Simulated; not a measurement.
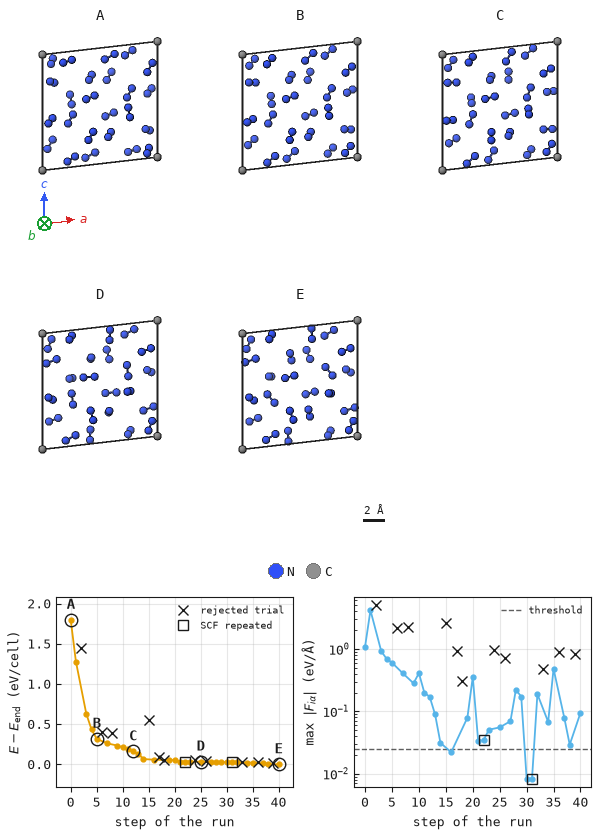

Frames of a relaxation of a defect cell of composition CN₄₈ (cell charge −1), marked on the history of the run. The picture is a ball-and-stick view of the cell of the calculation, seen along the b axis.

Case: C interstitial, charge -1, atoms relaxed at the host's cell.

Computed with an electronic-structure code, DFT PBEsol, scalar-relativistic, plane waves, PAW. Settings: plane-wave cutoff 420 eV; k-point mesh 2 × 2 × 2; occupations gaussian; smearing width 0.01 eV; mesh shifted by (0.5, 0.5, 0.5); collinear spin; atoms relaxed in a fixed cell; force threshold 0.025 eV/Å; at most 45 steps.

**What happens along the run?**

The run was cut off at its time limit before the relaxation converged, so the last structure is only a point on the way. After 27 accepted moves (40 points after the start) the energy has fallen by 1.797 eV per cell of the calculation. Largest force component: 1.1 eV/Å at the start, 0.094 eV/Å at the end. The line search rejected the trial steps at points 2, 6, 8, 15, 17, 18, 24, 26 and more of the run, counted from 0. 2 steps only repeated the SCF at the same geometry. The forces were under the threshold at step 16 (counted from 0), but the run went on from there. The largest moves, 0.75 Å, are those of N atoms. C stays in place. The lattice vectors keep their values. Cost: 9.5 min on 4 threads of AMD EPYC 9R45 96-Core Processor (Zen 5), on a shared host, peak memory 4.5 GiB. From step 0 to 5: N atoms move most (0.40 Å), energy −1.480 eV per cell of the calculation. From step 5 to 12: N atoms move most (0.28 Å), energy −0.157 eV per cell of the calculation. From step 12 to 25: N atoms move most (0.41 Å), energy −0.127 eV per cell of the calculation. From step 25 to 40: N atoms move most (0.44 Å), energy −34.0 meV per cell of the calculation.

Limits of the set-up: the cell is charged, on a uniform background, and energies carry no finite-size correction.
